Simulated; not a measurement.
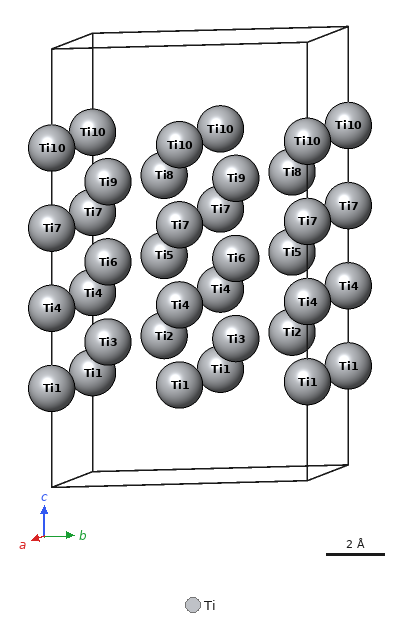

**Figure 1.** The structure as given in the input (spheres-only view of the 1 × 2 repeat of the cell, with the vacuum cut short, seen slightly off an axis; atoms are numbered from 1 in the order of the input). An atom can appear more than once, as a periodic image.

## What a change does: single-point calculation on Ti

System: Ti (slab, 10 atoms in the cell).
Method of run 1: DFT PBE, scalar-relativistic, plane waves, PAW, no spin polarisation.

The structure derives from a Materials Project entry. Text and figures count atoms from 1; the logs count them from 0 in places.

## Input file, run 1
```yaml
crystal:
  lattice:
    - [4.5795363014, 0.0, 0.0]
    - [-2.2897681507, 3.9659947746, 0.0]
    - [0.0, 0.0, 23.4965179408]
  atoms:
    - { symbol: Ti, position: [0.0, 0.0, 0.3191962323] }
    - { symbol: Ti, position: [0.3333333333, 0.6666666667, 0.3794641549] }
    - { symbol: Ti, position: [0.6666666667, 0.3333333333, 0.3794641549] }
    - { symbol: Ti, position: [0.0, 0.0, 0.4397320774] }
    - { symbol: Ti, position: [0.3333333333, 0.6666666667, 0.5] }
    - { symbol: Ti, position: [0.6666666667, 0.3333333333, 0.5] }
    - { symbol: Ti, position: [0.0, 0.0, 0.5602679226] }
    - { symbol: Ti, position: [0.3333333333, 0.6666666667, 0.6205358451] }
    - { symbol: Ti, position: [0.6666666667, 0.3333333333, 0.6205358451] }
    - { symbol: Ti, position: [0.0, 0.0, 0.6808037677] }
basis:
  ecutwfc: 420
kpoints:
  mp_grid: { grid: [9, 9, 3] }
hamiltonian:
  xc: pbe
scf:
  occupations: { method: gaussian, width: 0.1 }
output:
  forces: true
  stress: true
  eigenvalues: true
efield:
  axis: 3
  dipole_correction: true
  ramp_width: 0.04
```

Command:
```bash
dft run input.yaml --threads 1 --pin off --max-ram 2560MiB --backend cpu --events-out ev --progress --plain --runs-dir out
```

Hardware: 1 thread of Intel Xeon @ 2.50GHz (Skylake/Cascade Lake), 189 GiB of memory available, shared host.

## Output, shortened to warnings, some set-up lines, iterations and results (run 1)
```
Basis set: ecut = 420 eV, 8377 PW (Γ), exchange–correlation on 64×64×320 points (8 copies of the dense FFT grid, shifted against one another)
Symmetry: 12 space group operations
k-points: 24 of 243 (time reversal used)
Initial density: superposition of atomic densities (neutral atoms: chi_scale 0, normalization atom), corrected by the library's trained network
[...]
SCF iter   1: F=—  HF=-24992.473233 eV  |F-HF|=—  |Δ(HF+E_count)|=         —  Δρ=1.41e-2  dr2=3.23e0  ethr=1.77e-3  p=0.000 e·Å  D=7.26e-14 V/Å  ΔV_dip=-0.00 eV  …
SCF iter   2: F=—  HF=-24992.522313 eV  |F-HF|=—  |Δ(HF+E_count)|=   4.91e-2  Δρ=1.97e-2  dr2=4.54e0  ethr=1.77e-3  p=-0.000 e·Å  D=-7.53e-5 V/Å  ΔV_dip=0.00 eV  …
SCF iter   3: F=—  HF=-24992.313171 eV  |F-HF|=—  |Δ(HF+E_count)|=   2.09e-1  Δρ=2.22e-3  dr2=2.47e-2  ethr=1.77e-3  p=-0.000 e·Å  D=-3.81e-5 V/Å  ΔV_dip=0.00 eV  …
SCF iter   4: F=—  HF=-24992.315102 eV  |F-HF|=—  |Δ(HF+E_count)|=   1.93e-3  Δρ=1.15e-3  dr2=1.33e-2  ethr=2.06e-5  p=-0.000 e·Å  D=-2.72e-8 V/Å  ΔV_dip=0.00 eV  …
SCF iter   5: F=—  HF=-24992.315113 eV  |F-HF|=—  |Δ(HF+E_count)|=   1.06e-5  Δρ=4.51e-4  dr2=1.98e-3  ethr=1.10e-5  p=0.000 e·Å  D=2.10e-7 V/Å  ΔV_dip=-0.00 eV  …
SCF iter   6: F=—  HF=-24992.315268 eV  |F-HF|=—  |Δ(HF+E_count)|=   1.56e-4  Δρ=1.01e-4  dr2=5.43e-5  ethr=1.65e-6  p=-0.000 e·Å  D=-1.10e-6 V/Å  ΔV_dip=0.00 eV  …
SCF iter   7: F=—  HF=-24992.315545 eV  |F-HF|=—  |Δ(HF+E_count)|=   2.77e-4  Δρ=3.68e-5  dr2=6.21e-6  ethr=4.53e-8  p=0.000 e·Å  D=2.50e-7 V/Å  ΔV_dip=-0.00 eV  …
SCF iter   8: F=—  HF=-24992.315550 eV  |F-HF|=—  |Δ(HF+E_count)|=   4.62e-6  Δρ=1.55e-5  dr2=1.77e-6  ethr=5.17e-9  p=0.000 e·Å  D=3.68e-8 V/Å  ΔV_dip=-0.00 eV  …
SCF iter   9: F=—  HF=-24992.315550 eV  |F-HF|=—  |Δ(HF+E_count)|=   3.95e-7  Δρ=3.08e-6  dr2=1.03e-7  ethr=1.48e-9  p=0.000 e·Å  D=3.14e-8 V/Å  ΔV_dip=-0.00 eV  …
SCF iter  10: F=-24992.315550 eV  HF=-24992.315550 eV  |F-HF|=2.90e-9  |Δ(HF+E_count)|=   3.10e-8  Δρ=9.10e-7  dr2=5.27e-9  ethr=8.33e-11  p=-0.000 e·Å  D=-1.62e-8 V/Å  …
SCF 1 converged in 10 iterations: F = -24992.315550 eV  dr2 = 5.27e-9
SCF converged after 10 iterations
Free energy (F): -24992.315550 eV
Harris-Foulkes:  -24992.315550 eV  (|F-HF|=2.90e-9)
Internal energy: -24992.263850 eV  (E = F + TS)
E sigma→0 (E₀):  -24992.289700 eV
Entropy (-TS):   -0.051700 eV (-5.170 meV/atom)
Fermi energy:    3.581679 eV
Dipole field:    D = 0.000000 V/Å  (p = 0.000001 e·Å, saw-weighted, corrected)
Work function:   Φ+ = 3.1806 eV   Φ− = 3.1807 eV
Levels:          The Fermi level and band energies are counted from a zero that moves with the ramp; work functions are not
--- Per-component energies (eV) ---
  E_band       = -2750.994969
  E_kinetic    = 2713.226961
  E_local      = -109766.334382  (includes V_loc(G=0)·N_el)
  E_nonlocal   = 86.157113
  E_hartree    = 53568.570053
  E_xc         = -967.695162
  E_vxc        = -1209.917920  (∫ρ·V_xc dr)
  E_paw        = -10477.355492  (= ΣΔE_a)
  E_vpaw       = -1711.271473  (= ΣTr[D̂ρ^β])
  E_aug_tail   = 0.001245  (compensation charges beyond the density's cutoff)
  E_efield     = 0.000000  (sawtooth field / dipole correction)
  E_vefield    = 0.000000  (∫n·V_field dr)
  E_ewald      = 39851.165814
  E_smearing   = -0.051700  (= −TS)
  E_closure    = 0.000000  (closes the sum)
  Σ components = -24992.315550   (vs F -24992.315550, Δ=0.00e0)
--- Forces (eV/Å), atoms counted from 1 ---
  atom   1  Ti    -0.00000000    -0.00000000     1.18787956
  atom   2  Ti    -0.00000000    -0.00000000    -0.27150575
  atom   3  Ti     0.00000000     0.00000000    -0.27150575
  atom   4  Ti     0.00000000    -0.00000000    -0.52976330
  atom   5  Ti    -0.00000000    -0.00000000     0.00000032
  atom   6  Ti     0.00000000     0.00000000     0.00000032
  atom   7  Ti    -0.00000000     0.00000000     0.52976345
  atom   8  Ti    -0.00000000    -0.00000000     0.27150479
  atom   9  Ti     0.00000000     0.00000000     0.27150479
  atom  10  Ti     0.00000000     0.00000000    -1.18787997
  max |Σ_I F_I| component: 1.54e-6 eV/Å
--- Stress (GPa, compression-positive) ---
       -2.102042       0.000000       0.000000
        0.000000      -2.102042       0.000000
       -0.000000       0.000000      -2.071053
  P = ⅓ Tr σ = -2.0917 GPa (-20.917 kbar)
```

The input of run 2 differs as follows (lines with − go, lines with + come):
```diff
-  mp_grid: { grid: [9, 9, 3] }
+  mp_grid: { grid: [9, 9, 1] }
+  n_extra_bands: 30
```

What does this change do to the results?

The energy doesn't change within 0.01 meV per atom. The number of SCF iterations is the same. The irreducible k-points go from 24 to 12. On the same kind of shared host run 2 took about 0.52 times as long.

## Output, shortened to warnings, some set-up lines, iterations and results (run 2)
```
Basis set: ecut = 420 eV, 8377 PW (Γ), exchange–correlation on 64×64×320 points (8 copies of the dense FFT grid, shifted against one another)
Symmetry: 12 space group operations
k-points: 12 of 81
Initial density: superposition of atomic densities (neutral atoms: chi_scale 0, normalization atom), corrected by the library's trained network
[...]
SCF iter   1: F=—  HF=-24992.473131 eV  |F-HF|=—  |Δ(HF+E_count)|=         —  Δρ=1.43e-2  dr2=3.30e0  ethr=1.77e-3  p=0.000 e·Å  D=7.26e-14 V/Å  ΔV_dip=-0.00 eV  …
SCF iter   2: F=—  HF=-24992.532846 eV  |F-HF|=—  |Δ(HF+E_count)|=   5.97e-2  Δρ=2.05e-2  dr2=4.99e0  ethr=1.77e-3  p=0.000 e·Å  D=3.38e-5 V/Å  ΔV_dip=-0.00 eV  …
SCF iter   3: F=—  HF=-24992.314466 eV  |F-HF|=—  |Δ(HF+E_count)|=   2.18e-1  Δρ=2.85e-3  dr2=4.98e-2  ethr=1.77e-3  p=0.000 e·Å  D=1.56e-5 V/Å  ΔV_dip=-0.00 eV  …
SCF iter   4: F=—  HF=-24992.315221 eV  |F-HF|=—  |Δ(HF+E_count)|=   7.55e-4  Δρ=1.39e-3  dr2=1.95e-2  ethr=4.15e-5  p=-0.000 e·Å  D=-1.81e-6 V/Å  ΔV_dip=0.00 eV  …
SCF iter   5: F=—  HF=-24992.315075 eV  |F-HF|=—  |Δ(HF+E_count)|=   1.46e-4  Δρ=4.88e-4  dr2=2.42e-3  ethr=1.62e-5  p=-0.000 e·Å  D=-7.50e-8 V/Å  ΔV_dip=0.00 eV  …
SCF iter   6: F=—  HF=-24992.315259 eV  |F-HF|=—  |Δ(HF+E_count)|=   1.84e-4  Δρ=1.25e-4  dr2=9.39e-5  ethr=2.02e-6  p=0.000 e·Å  D=4.92e-7 V/Å  ΔV_dip=-0.00 eV  …
SCF iter   7: F=—  HF=-24992.315543 eV  |F-HF|=—  |Δ(HF+E_count)|=   2.84e-4  Δρ=4.28e-5  dr2=4.27e-6  ethr=7.83e-8  p=-0.000 e·Å  D=-2.55e-7 V/Å  ΔV_dip=0.00 eV  …
SCF iter   8: F=—  HF=-24992.315553 eV  |F-HF|=—  |Δ(HF+E_count)|=   9.64e-6  Δρ=2.04e-5  dr2=2.80e-6  ethr=3.56e-9  p=0.000 e·Å  D=4.22e-8 V/Å  ΔV_dip=-0.00 eV  …
SCF iter   9: F=—  HF=-24992.315553 eV  |F-HF|=—  |Δ(HF+E_count)|=   2.17e-7  Δρ=3.37e-6  dr2=1.30e-7  ethr=2.33e-9  p=-0.000 e·Å  D=-3.63e-8 V/Å  ΔV_dip=0.00 eV  …
SCF iter  10: F=-24992.315553 eV  HF=-24992.315553 eV  |F-HF|=4.02e-9  |Δ(HF+E_count)|=   3.51e-8  Δρ=1.24e-6  dr2=9.02e-9  ethr=8.33e-11  p=0.000 e·Å  D=1.01e-8 V/Å  …
SCF 1 converged in 10 iterations: F = -24992.315553 eV  dr2 = 9.02e-9
SCF converged after 10 iterations
Free energy (F): -24992.315553 eV
Harris-Foulkes:  -24992.315553 eV  (|F-HF|=4.02e-9)
Internal energy: -24992.263853 eV  (E = F + TS)
E sigma→0 (E₀):  -24992.289703 eV
Entropy (-TS):   -0.051700 eV (-5.170 meV/atom)
Fermi energy:    3.581651 eV
Dipole field:    D = -0.000000 V/Å  (p = -0.000001 e·Å, saw-weighted, corrected)
Work function:   Φ+ = 3.1807 eV   Φ− = 3.1807 eV
Levels:          The Fermi level and band energies are counted from a zero that moves with the ramp; work functions are not
--- Per-component energies (eV) ---
  E_band       = -2750.998502
  E_kinetic    = 2713.227461
  E_local      = -109766.335677  (includes V_loc(G=0)·N_el)
  E_nonlocal   = 86.157569
  E_hartree    = 53568.570809
  E_xc         = -967.695186
  E_vxc        = -1209.917951  (∫ρ·V_xc dr)
  E_paw        = -10477.355889  (= ΣΔE_a)
  E_vpaw       = -1711.272133  (= ΣTr[D̂ρ^β])
  E_aug_tail   = 0.001245  (compensation charges beyond the density's cutoff)
  E_efield     = 0.000000  (sawtooth field / dipole correction)
  E_vefield    = 0.000000  (∫n·V_field dr)
  E_ewald      = 39851.165814
  E_smearing   = -0.051700  (= −TS)
  E_closure    = 0.000000  (closes the sum)
  Σ components = -24992.315553   (vs F -24992.315553, Δ=0.00e0)
--- Forces (eV/Å), atoms counted from 1 ---
  atom   1  Ti     0.00000000     0.00000000     1.18787857
  atom   2  Ti    -0.00000000    -0.00000000    -0.27150969
  atom   3  Ti     0.00000000     0.00000000    -0.27150969
  atom   4  Ti    -0.00000000     0.00000000    -0.52978188
  atom   5  Ti    -0.00000000    -0.00000000    -0.00000049
  atom   6  Ti     0.00000000     0.00000000    -0.00000049
  atom   7  Ti     0.00000000     0.00000000     0.52978162
  atom   8  Ti    -0.00000000    -0.00000000     0.27151031
  atom   9  Ti     0.00000000     0.00000000     0.27151031
  atom  10  Ti    -0.00000000     0.00000000    -1.18787816
  max |Σ_I F_I| component: 3.99e-7 eV/Å
--- Stress (GPa, compression-positive) ---
       -2.102089       0.000000       0.000000
        0.000000      -2.102089      -0.000000
        0.000000      -0.000000      -2.071140
  P = ⅓ Tr σ = -2.0918 GPa (-20.918 kbar)
```

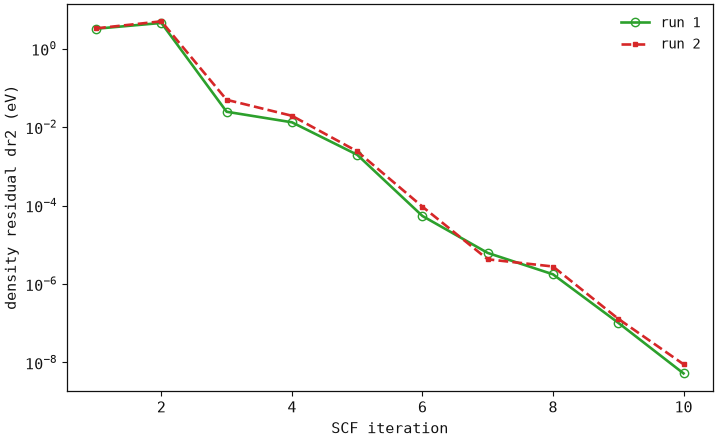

**Figure 2.** Convergence of the two runs: density residual dr2 against the SCF iteration. Run 1 takes 10 iterations in all, and run 2 takes 10.

## The two runs side by side

| quantity | run 1 | run 2 |
| --- | --- | --- |
| outcome | converged | converged |
| free energy per atom (eV) | −2499.2316 | −2499.2316 |
| energy per atom, smearing taken to zero (eV) | −2499.2290 | −2499.2290 |
| gap on the mesh (eV) | 0.00 | 0.00 |
| work function (eV) | 3.18 | 3.18 |
| largest force (eV/Å) | 1.188 | 1.188 |
| SCF iterations | 10 | 10 |
| irreducible k-points | 24 | 12 |
| plane waves at Γ | 8377 | 8377 |
| wall time (shared host) | 2 min | 62 s |
